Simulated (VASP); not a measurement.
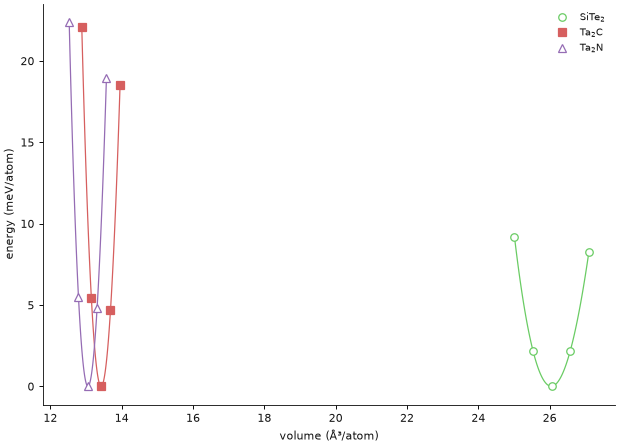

How it was computed, with VASP 6.6.1: plane-wave DFT, no spin polarisation; energies at scaled volumes of the given cell, shape and fractions fixed, counted from the fit's minimum, third-order Birch-Murnaghan fit. Level: LDA.

- occupations: Fermi–Dirac
- smearing width: 0.05 eV
- potentials: VASP PAW LDA potentials, recommended
- wave cutoff: 520 eV

Figure. Energy against volume, with one curve for each compound, for SiTe₂, Ta₂C and Ta₂N (all in space group P-3m1 (No. 164)).

Settings that differ: SiTe2: k mesh 8×8×4; Ta2C: k mesh 8×8×6; Ta2N: k mesh 8×8×6.

The fitted equilibrium volumes, smallest first, are Ta₂N 13.052, Ta₂C 13.422, SiTe₂ 26.045 Å³/atom. The fitted bulk moduli, smallest first, are SiTe₂ 66.7, Ta₂C 301.3, Ta₂N 315.4 GPa.

Keep in mind: the atomic fractions, and in a volume scan the shape, are frozen while scaling, which makes layered, chain and framework solids too stiff.

Cost: 17 timed runs behind this (LDA equation of state; inputs of 3 atoms) took 15 s to 2.5 min of wall time each (median 25 s), on one MPI rank of Intel Xeon Platinum 8259CL (Skylake/Cascade Lake) or Intel Xeon Platinum 8488C (Sapphire Rapids). The hosts were shared with other jobs, which can slow a run.
